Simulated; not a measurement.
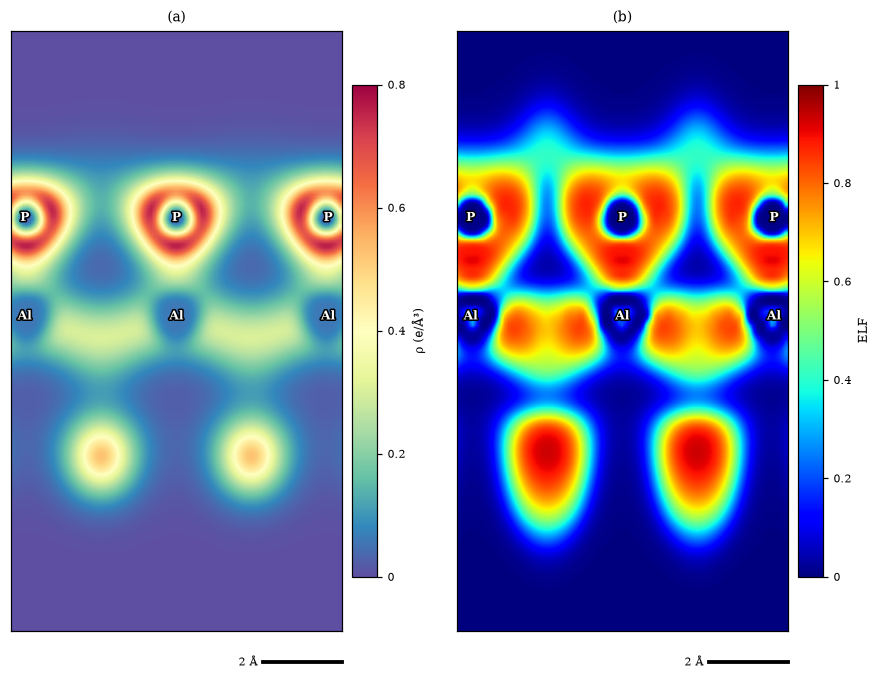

*AlP (slab). (a) valence charge density (pseudo); (b) ELF on the (100) plane of the calculation cell, a cut from vacuum to vacuum.*

Relaxed with some atoms or directions held in place (force components of up to 1.2 eV/Å remain).

These are results of DFT r2SCAN, scalar-relativistic, plane waves, PAW, not measurements.

Core electrons are frozen (PAW), and the valence fields are smoothed inside the atomic spheres.

Question: Read the bonding off the picture.

Answer: The section cuts through Al and P sites.
Al–P (2.51 Å): the density is about 0.39 e/Å³ at the midpoint; the ELF peaks at about 0.90 between the atoms.
The density dies away to nearly zero in the vacuum.

Cost: a run of the r2SCAN relaxation behind this (24 atoms in its input) needed 3.7 min (wall time) on 4 threads of Intel Xeon at 2.7 GHz, with a peak memory of 4.6 GiB. The host was shared, and the program was a development build.
